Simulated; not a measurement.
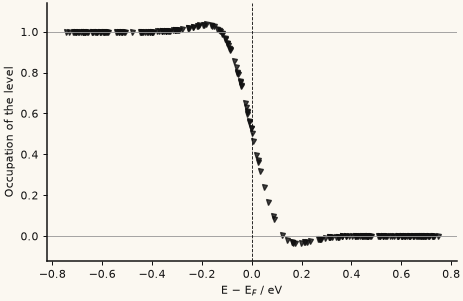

Occupations of the one-electron levels of the k mesh against their energy, from a run on TaAl₃, space group I4/mmm (No. 139), 4 atoms in the cell, with the program.

Name the smearing function and its width.

Answer. Methfessel-Paxton smearing with a width of 0.15 eV. The occupations overshoot on both sides, up to 1.035 below the Fermi level and down to −0.035 above it; for the first-order scheme these extremes (±0.035) lie 1.22 widths, here 0.18 eV, from the Fermi level.

Time and hardware: the run behind this (4 atoms in its input) took 2.7 min on one thread of Arm Neoverse V2, with a peak memory of 2.9 GiB. The host was shared with other jobs. The program was a development build.
